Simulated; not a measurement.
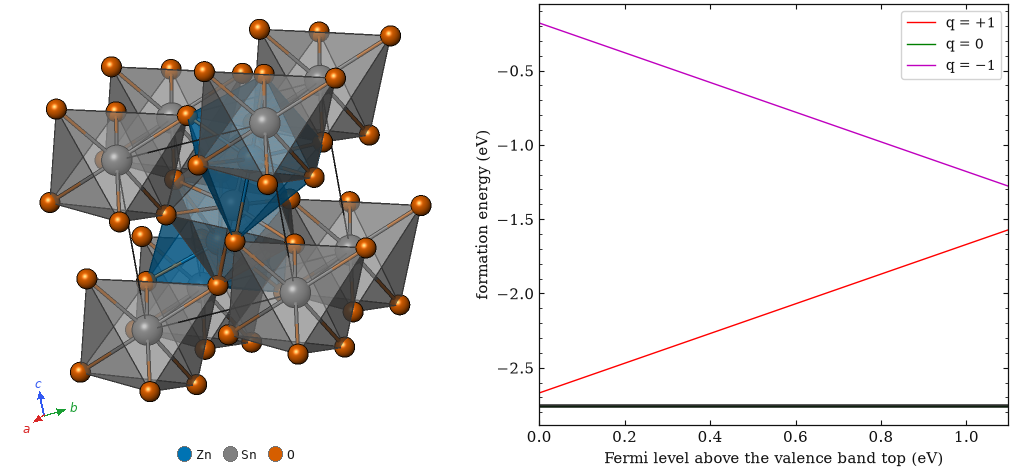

**Figure.** Formation energy of each charge state against the Fermi level for substitution (removed Zn, added Mg) in ZnSnO₃. The thick line follows the lowest charge state; the axis spans the host's computed gap. The cell is drawn beside the plot.

Of the charges run, 0 is the lowest at every Fermi level in the gap, so no transition level between them lies inside it. Of the charges run, the lowest is 0 at the valence band top, 0 at mid-gap and 0 at the conduction band bottom, 1.10 eV higher. With the Fermi level at mid-gap the formation energy is −2.8 eV against the elements' standard states.

Calculation: charge states of a point defect in a periodic supercell, each relaxed, energies over the elements' standard states with the Fermi level at the host's valence band top, point-charge and potential alignment terms added, no band filling term, levels over that top; plane waves with PAW datasets; energies extrapolated to zero smearing. Level: PBE, allowed.

- host atoms in supercell: 40
- wave cutoff: 420 eV
- k mesh: 2×2×2
- occupations: Gaussian
- smearing width: 0.01 eV
- k shift: (0.5, 0.5, 0.5) (mesh steps)
- start displacement: 0.05 Å
- defect kind: substitution
- removed element: Zn
- added element: Mg
- defect place: (0.2834, 0.2834, 0.2834) (fraction of the host cell vector)
- host gap: 1.098 eV
- static dielectric xx yy zz: (14.55, 14.55, 26.56)

Cell as given: a = 5.652 Å, b = 5.652 Å, c = 5.652 Å, α = 56.40°, β = 56.40°, γ = 56.40°; 10 atoms.

Keep in mind: charged cell in a neutralising background; coarse k mesh; fractional moment from partly filled bands; narrow smearing for a metal; potential alignment in doubt; random start near the defect, other minima possible; small supercell.

Wall-clock times with 40 atoms in the input: PBE single point, 13 s; PBE relaxation (3 runs), 2.1 to 4.2 min each. They ran on 4 threads of Arm Neoverse V2. Launch command: `dft run input.yaml --threads 4 --pin off --max-ram 10240MiB --backend cpu --events-out ev --progress --plain --runs-dir out`. The times give a sense of scale, and aren't a controlled comparison. The machines were shared, and the program was a development build.
